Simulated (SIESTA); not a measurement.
# Energy of TiO$_{2}$ along an even scaling of the cell

System: TiO$_{2}$ (9 atoms in the cell).
Method: Kohn-Sham DFT of a periodic cell, LDA, PseudoDojo 0.4 standard, converted to PSML, no spin polarisation (SIESTA 5.4.2).

The 7 runs differ only in the geometry, by an even scaling of the cell at fixed fractional positions. The structure derives from a Materials Project entry.

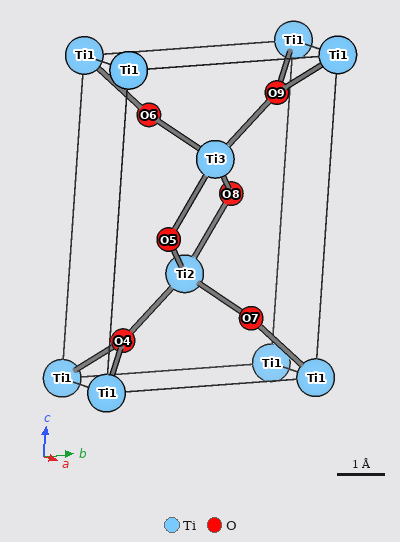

Figure 1. The structure of run 4 (ball-and-stick view of the cell of the calculation, seen slightly off an axis; atoms are numbered from 1 in the order of the input). An atom can appear more than once, as a periodic image.

### Input of run 4
```
SystemName                      TiO2
SystemLabel                     TiO2
NumberOfSpecies                 2
NumberOfAtoms                   9
%block ChemicalSpeciesLabel
  1  22 Ti
  2   8 O
%endblock ChemicalSpeciesLabel

LatticeConstant                 1.0 Ang
%block LatticeVectors
     2.9682645463     0.0000000000     0.0000000000
     0.0002080834     4.7076067549     0.0000000000
     1.4835696211     0.2423534620     7.0834647979
%endblock LatticeVectors
AtomicCoordinatesFormat         Fractional
%block AtomicCoordinatesAndAtomicSpecies
     0.0033718700     0.0003888100     0.0007031900  1  Ti
     0.3446402100     0.4802596500     0.3169598700  1  Ti
     0.6617081400     0.5204743600     0.6844963600  1  Ti
     0.4400381600     0.1854376900     0.1285388000  2  O
     0.7779263400     0.2977287500     0.4518780700  2  O
     0.1012362400     0.3089534200     0.8062432200  2  O
     0.9064972100     0.6918369900     0.1951715700  2  O
     0.2294071500     0.7030072800     0.5495147300  2  O
     0.5680256700     0.8153000600     0.8728271800  2  O
%endblock AtomicCoordinatesAndAtomicSpecies

%block kgrid.MonkhorstPack
    7   0   0  0.0
    0   4   0  0.0
    0   0   3  0.0
%endblock kgrid.MonkhorstPack
XC.Functional                   LDA
XC.Authors                      PW92
PAO.BasisSize                   DZP
PAO.EnergyShift                 0.003 Ry
Mesh.Cutoff                     800 Ry
OccupationFunction              FD
ElectronicTemperature           0.05 eV
MaxSCFIterations                120
SCF.MustConverge                false
SCF.Mixer.Method                Pulay
SCF.Mixer.Weight                0.25
SCF.Mixer.History               8
SCF.DM.Tolerance                5.0e-05
SCF.H.Tolerance                 1.0e-03 eV
WriteForces                     true
Charge.Mulliken                 end
%block PAO.Basis
  Ti 5
  n=3 0 2
    3.157 0.000
  n=4 0 2
    8.686 0.000
  n=3 1 2
    3.575 0.000
  n=4 1 1
    8.686
  n=3 2 2
    6.229 0.000
%endblock PAO.Basis
```

Command:
```bash
siesta TiO2.fdf > TiO2.out 2>&1
```

Run 2 differs from it as follows:
```diff
-     2.9682645463     0.0000000000     0.0000000000
-     0.0002080834     4.7076067549     0.0000000000
-     1.4835696211     0.2423534620     7.0834647979
+     2.9281479456     0.0000000000     0.0000000000
+     0.0002052711     4.6439826481     0.0000000000
+     1.4635189251     0.2390780137     6.9877305651
```

### Results, with one run withheld

| run | volume per atom (Å³) | free energy per atom, from the lowest run given (meV) | pressure (GPa) | gap on the mesh (eV) |
| --- | --- | --- | --- | --- |
| 1 | 10.338 | 13.77 | 10.65 | 2.29 |
| 2 | 10.558 | ? | ? | ? |
| 3 | 10.778 | 0.00 | −0.22 | 2.17 |
| 4 | 10.998 | 3.54 | −4.85 | 2.12 |
| 5 | 11.218 | 13.11 | −9.01 | 2.07 |
| 6 | 11.438 | 28.10 | −12.75 | 2.02 |
| 7 | 11.658 | 47.96 | −16.10 | 1.97 |

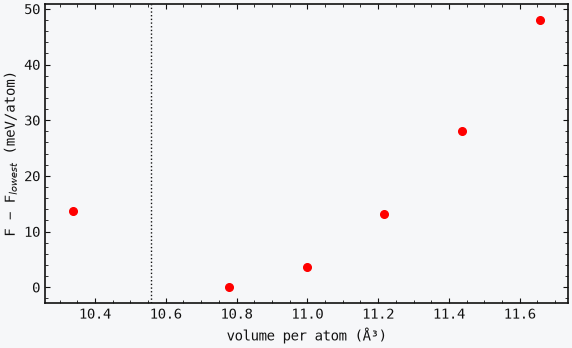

Figure 2. Free energy per atom of the runs given; the dotted line marks run 2.

Estimate the energy of run 2 from the others.

A cubic polynomial in V^(−2/3) (the Birch–Murnaghan form), fitted to the 6 runs given, misses them by under 0.01 meV per atom. With x = V^(−2/3) − 0.20148 Å⁻², it reads F = 5.5572 − 3092.3 x + 4.287e+05 x² + 2.2471e+05 x³ (meV per atom). At run 2 it gives 3.16 meV per atom, and the run itself gives 3.16. The slope of the fit gives a pressure −dF/dV of 4.92 GPa there, and the run prints 4.92 GPa. The fit has its minimum at 10.768 Å³ per atom, where V d²F/dV² gives 240 GPa. Cell shape and fractional positions are held, so this is the stiffness under even scaling; the relaxed bulk modulus wasn't computed. The gap on the mesh goes, without turning, from 2.29 eV in run 1 to 1.97 eV in run 7; run 2 has 2.23 eV. These are gaps of this functional on this mesh, which can miss the band edges; they aren't the measured gap.

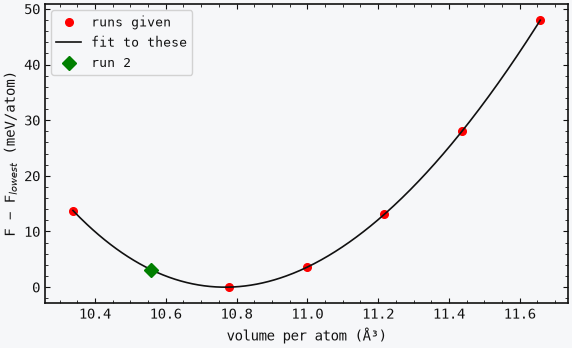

Figure 3. The fit and the withheld run.

### Some lines of the output (run 2)
```
[...]
outcell: Cell volume (Ang**3)        :     95.0210
stepf: Fermi-Dirac step function
siesta: Etot    =     -7520.045927
siesta: FreeEng =     -7520.045927
        iscf     Eharris(eV)        E_KS(eV)     FreeEng(eV)     dDmax    Ef(eV) dHmax(eV)
siesta: E_KS(eV) =            -7552.1647
siesta: E_KS - E_eggbox =     -7552.1647
siesta: Etot    =     -7552.164658
siesta: FreeEng =     -7552.164658
siesta:         Fermi =      -7.622267
siesta: Cell volume =         95.021035 Ang**3
    Orbital volume contribution        =           6.149982 eV
```

Notes: Points of doubt noted for this run: mulliken charges of long orbitals. With a small basis of atomic orbitals these values can differ much from converged plane-wave results.

Time and hardware: 7 timed runs behind this (LDA single point; inputs of 9 atoms) needed 2.2 to 2.4 min of wall time each (median 2.3 min), on one thread of Arm Neoverse V1. The hosts were shared with other jobs, which can slow a run.
